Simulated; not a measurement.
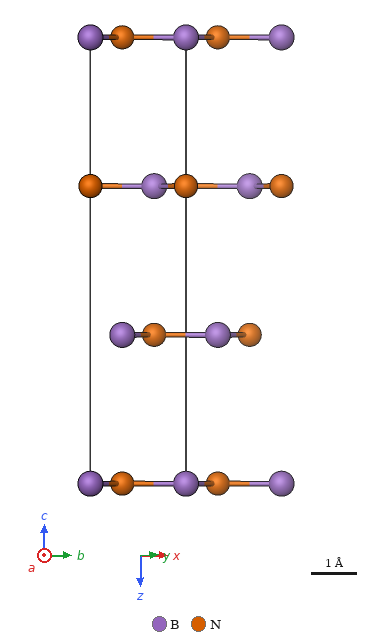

A crystal of BN (R3m): the cell is strained equally along x and y and separately along z, with the atoms kept at their fractional coordinates. x, y and z are the Cartesian axes of the input. The picture shows the reference cell. A ball-and-stick model of the conventional cell (3 times the calculation's cell), repeated 2 × 2 × 1 with one cell outlined, seen along the a axis. Lengths and directions refer to the drawn axes.

The calculation used DFT PBE+D3(BJ), scalar-relativistic, plane waves, PAW. Set-up: plane-wave cutoff 420 eV; k-point mesh 12 × 12 × 12; occupations gaussian; smearing width 0.05 eV; no spin polarisation. Energies (free energies at the smearing named) are counted from the cell as listed in its source, which wasn't relaxed.

Input file:
```yaml
crystal:
  lattice:
    - [1.2511217832, 0.7223354983, 3.3729344033]
    - [-1.2511217832, 0.7223354983, 3.3729344033]
    - [0.0, -1.4446709967, 3.3729344033]
  atoms:
    - { symbol: B, position: [0.9996712, 0.9996712, 0.9996712] }
    - { symbol: "N", position: [0.3327618, 0.3327618, 0.3327618] }
basis:
  ecutwfc: 420
kpoints:
  mp_grid: { grid: [12, 12, 12] }
hamiltonian:
  xc: pbe
  dispersion: d3bj
scf:
  occupations: { method: gaussian, width: 0.05 }
output:
  forces: true
  stress: true
  eigenvalues: true
```

Run as
```bash
dft run input.yaml --threads 1 --pin off --max-ram 1228MiB --backend cpu --events-out ev --progress --plain --runs-dir out
```

Question: Predict the energy profile on a grid with rows −0.080, −0.040, 0.000, 0.040, 0.080 and columns −0.080, −0.040, 0.000, 0.040, 0.080 (strain along x and y; strain along z).

Answer: Rows: strain along x and y; columns: strain along z; values in meV/atom.

```
        −0.080  −0.040  0.000  0.040  0.080
−0.080     509     507    508    512    516
−0.040     119     116    117    120    124
 0.000       3       0      0      2      6
 0.040      85      81     81     82     85
 0.080     309     305    305    306    309
```

In pairs of (strain along x and y; strain along z): the lowest computed points lie at (0.000, 0.000), (0.000, −0.040) (0 meV/atom), the highest at (−0.080, 0.080) (516 meV/atom). The pressure runs from −40.5 GPa at (0.080, −0.080) to 94.6 GPa at (−0.080, −0.080).

Time and hardware: 25 of the runs behind this (PBE+D3(BJ) single point; inputs of 2 atoms) needed 2.2 to 4.6 s of wall time each (median 2.8 s), on one thread (processor not recorded). The program was a development build.
